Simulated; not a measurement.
**TiGa₃: densities and their changes**

Space group I4/mmm.

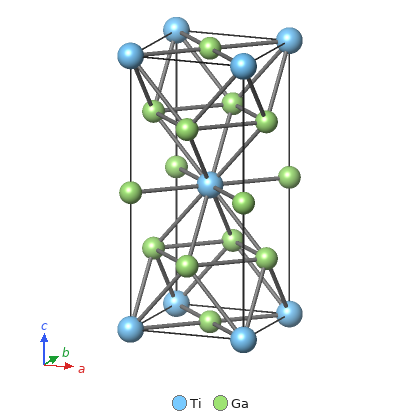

The conventional cell.

Input

```
crystal:
  lattice:
    - [3.795, 0.0, 0.0]
    - [0.0, 3.795, 0.0]
    - [-1.8975, -1.8975, 4.374]
  atoms:
    - { symbol: Ti, position: [0.0, 0.0, 0.0] }
    - { symbol: Ga, position: [0.5, 0.5, 0.0] }
    - { symbol: Ga, position: [0.25, 0.75, 0.5] }
    - { symbol: Ga, position: [0.75, 0.25, 0.5] }
basis:
  ecutwfc: 420
  fft_grid_basis: typed
kpoints:
  mp_grid: { grid: [10, 10, 10] }
hamiltonian:
  xc: pbe
  pseudopotentials: { kind: paw }
scf:
  occupations: { method: gaussian, width: 0.05 }
output:
  forces: true
  stress: true
  eigenvalues: true
  bader: true
  write_density: true
  volumetric_format: npy
  elf: true
```

Run with:

```sh
dft run input.yaml --threads 1 --pin off --max-ram 2560MiB --backend cpu --events-out ev --progress --plain --runs-dir out
```

The picture shows the conventional cell (a = 3.79 Å, b = 3.79 Å, c = 8.75 Å, α = 90.00°, β = 90.00°, γ = 90.00°).

Computed with DFT PBE, scalar-relativistic, plane waves, PAW.

Core electrons are frozen (PAW), so the maps are meaningful between the atoms, not at the nuclei.

## 1. Bonding charge

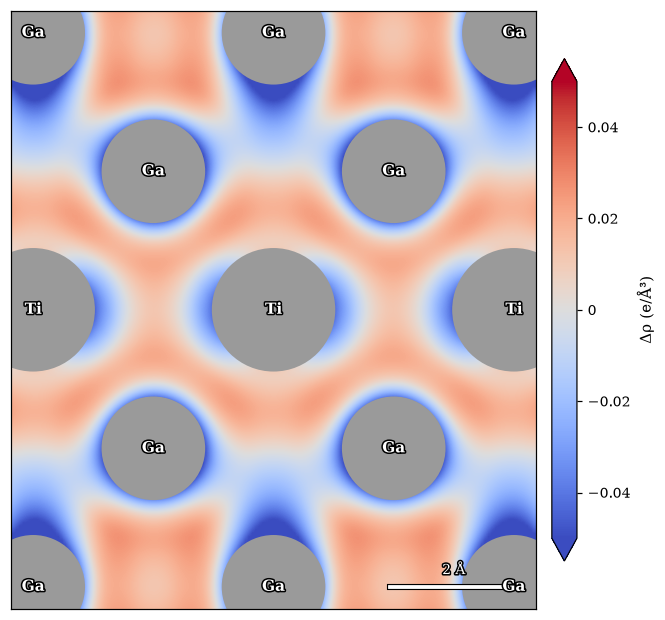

Deformation density (self-consistent density less superposed neutral spherical atoms): a map on the (010) plane of the conventional cell, with grey discs over the atomic cores. Cores are masked to 1.0 Å (Ti) and 0.8 Å (Ga).

**What does the deformation density say about the bonding?**

Ga–Ga (2.68 Å): Δρ is +0.03 e/Å³ at the midpoint (this contact isn't in the plane drawn).
Ga–Ti (2.68 Å): Δρ is +0.03 e/Å³ at the midpoint (this contact isn't in the plane drawn).
Over the whole cell, outside the masked cores, the largest gain, 0.03 e/Å³, lies 1.4 Å from a gallium nucleus and 2.0 Å from a titanium one, and the largest loss lies at the edge of the masked core of Ga.
In all about 0.17 e an atom is rearranged against the free atoms.
Bader charges: Ti +1.08 and Ga −0.42 to −0.33 e. Among metals such charges hang on how the charge between the atoms is shared out.

## 2. States by energy

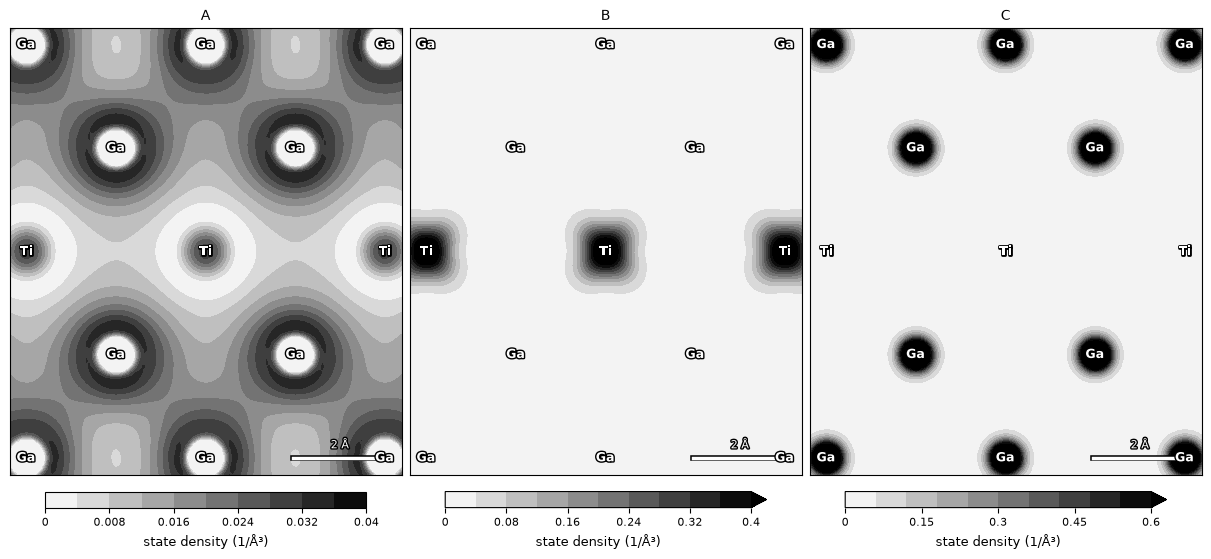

TiGa₃: densities of the states in three energy windows, on the (100) plane of the conventional cell.

**Match the panels to the energy ranges (zero at the Fermi level): −15.0 to −14.2 eV, −11.3 to −7.5 eV and 0.0 to +1.2 eV.**

Panel A: −11.3 to −7.5 eV, the lower third of the occupied valence band, mainly Ga 4s (50 %) and Ga 4p (40 %).
Panel B: 0.0 to +1.2 eV, the empty states just over the Fermi level, mainly Ti 3d (75 %) and Ga 4p (20 %).
Panel C: −15.0 to −14.2 eV, a separate group of bands (semicore or deep states), mainly Ga 3d (over 95 %).
The characters are Löwdin shares on a minimal set of atomic orbitals. At the bottom of an sp band the diffuse p orbitals of such a set take a share of s-like charge between the atoms, so the p share there is overstated.

## 3. Another level of theory

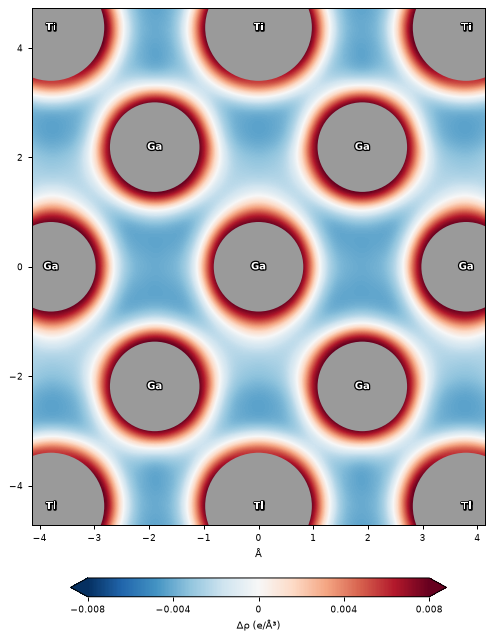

TiGa₃: difference of two self-consistent densities at the same geometry, ρ(LDA) − ρ(PBE), on the (100) plane of the conventional cell. Grey discs cover the cores, where the PAW densities can't be compared. Cores are masked to 1.0 Å (Ti) and 0.8 Å (Ga).

Both runs: unnamed code, scalar-relativistic, plane waves and PAW, same cutoff, k-points and PAW files (made with PBE).

**What differs between the two levels of theory?**

Against PBE, and outside the masked cores, the largest gain lies at the edge of the masked core of Ga, and the largest loss, 0.004 e/Å³, lies 1.9 Å from a gallium nucleus and 1.9 Å from a titanium one.
- Bader charges are Ti +1.08 and Ga −0.42 to −0.33 e with PBE and Ti +1.01 and Ga −0.39 to −0.31 e with LDA. Among metals such charges hang on how the charge between the atoms is shared out.
- At this volume the pressure is 1 GPa with PBE and −7 GPa with LDA.

## 4. Moving an atom

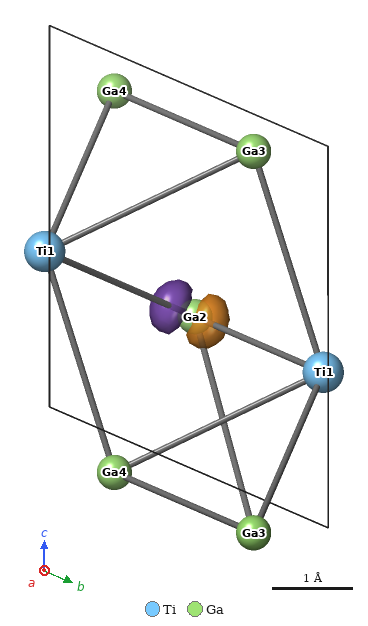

TiGa₃: one atom of the 4-atom cell (and its periodic copies) was moved a little. Density after less density before, orange at +5 and purple at −5 e/Å³, seen along the a axis; cell a = 3.79 Å, b = 3.79 Å, c = 5.13 Å, α = 111.70°, β = 111.70°, γ = 90.00°. The lobes lie largely inside the PAW sphere, where the density is a smoothed one.

**Find the displaced atom and its direction.**

Ga2 moved towards the orange lobe, down and to the right in the picture. In the run the shift was 0.15 Å along [0 1 0] in the axes of the cell drawn.

**How much does the computed force on the atom change?**

The force on it changes by 1.13 eV/Å along the move, against it: a stiffness of about 7.5 eV/Å² for this sublattice shift.

## 5. Putting it together

LDA binds more tightly than PBE and wants a smaller cell, which shows in its lower pressure at this volume.

Cost: 4 timed runs behind this (inputs of 4 atoms) took 19 s to 1.9 min of wall time each, on one thread of Arm Neoverse N1. The hosts were shared, so the times are rough. The program was a development build.
